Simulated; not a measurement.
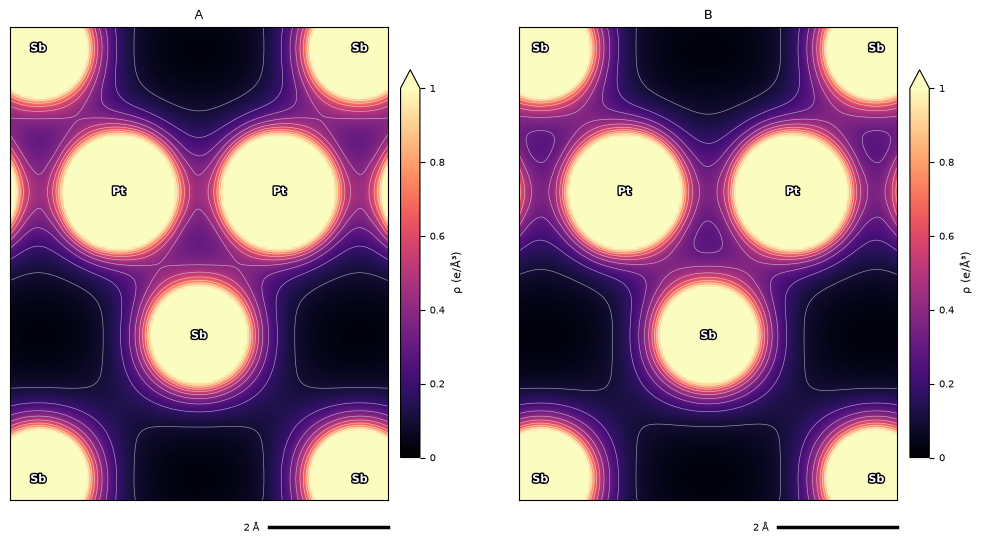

SbPt. The valence charge density (pseudo) of two cells that differ in size and shape, on the (110) plane of each (indices in the axes of the calculation cell), at one length scale and on one colour scale; one has 20.3 and the other 21.2 Å³ an atom.

Space group P6₃/mmc.

These are results of DFT PBEsol, scalar-relativistic, plane waves, PAW, not measurements.

In a PAW calculation such maps are meaningful between the atoms, not at the nuclei.

The larger cell:

```
Sb Pt
1.0
     4.17078    0.00000    0.00000
    -2.08539    3.61200    0.00000
     0.00000    0.00000    5.63254
Sb Pt
2 2
Direct
  0.33333 0.66667 0.25000
  0.66667 0.33333 0.75000
  0.00000 0.00000 0.00000
  0.00000 0.00000 0.50000
```

The smaller cell: a = 4.171 Å, b = 4.171 Å, c = 5.386 Å, α = 90.00°, β = 90.00°, γ = 120.00°.

### Which panel shows the smaller cell, and what does the compression change?

Panel A is the smaller cell, by 4 % in volume. From the larger cell to the smaller, the shortest Sb–Pt contact goes from 2.79 to 2.76 Å; Pt–Pt goes from 2.82 to 2.69 Å, and the density at its midpoint from 0.36 to 0.44 e/Å³; the pressure goes from −4.1 to 2.5 GPa.

Run times: of two timed runs behind this (PBEsol single point; inputs of 4 atoms), the shorter needed 22 s of wall time and the longer 23 s, on one thread of Arm Neoverse V2. Launch command: `dft run input.yaml --threads 1 --pin off --max-ram 2560MiB --backend cpu --events-out ev --progress --plain --runs-dir out`. The hosts were shared with other jobs. The program was a development build.
